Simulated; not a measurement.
The cell of Ba in space group P6/mmm. The cell is taken from the input geometry of an electronic-structure calculation (not necessarily at equilibrium).

```cif
data_structure
_symmetry_space_group_name_H-M 'P6/mmm'
_symmetry_Int_Tables_number 191
_cell_length_a 6.6849
_cell_length_b 6.6849
_cell_length_c 3.7298
_cell_angle_alpha 90.000
_cell_angle_beta 90.000
_cell_angle_gamma 120.000
_cell_volume 144.35
loop_
_atom_site_label
_atom_site_type_symbol
_atom_site_symmetry_multiplicity
_atom_site_Wyckoff_symbol
_atom_site_fract_x
_atom_site_fract_y
_atom_site_fract_z
_atom_site_occupancy
Ba1 Ba 2 d 0.33333 0.66667 0.50000 1
```

Take as void every point where the procrystal density (the sum of the densities of spherically averaged neutral Hartree-Fock atoms) is below 0.003 e/bohr³. From Rb on the atoms have core potentials, so only their outer electrons count. What do the voids look like?

Answer. The voids take about 16 % of the cell (23 Å³ of 144.3 Å³) and are bounded by about 35 Å² of surface per cell. Where they connect, they form one-dimensional channels along [001].

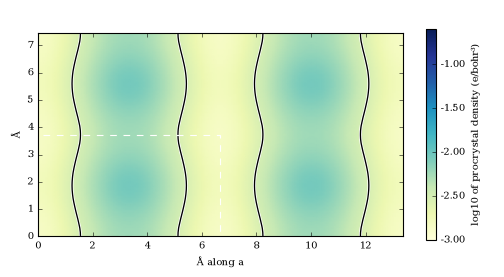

The procrystal density on the section y = 0.000 (parallel to a and c; the dashed line is one cell); the black line bounds the voids.

Timing: the PBEsol single point behind this (4 atoms in its input) took 33 s (wall time) on one thread of Arm Neoverse V1, with a peak memory of 0.6 GiB. The command was `dft run input.yaml --threads 1 --pin off --max-ram 2560MiB --backend cpu --events-out ev --progress --plain --runs-dir out`. The host was shared with other jobs. The program was a development build.
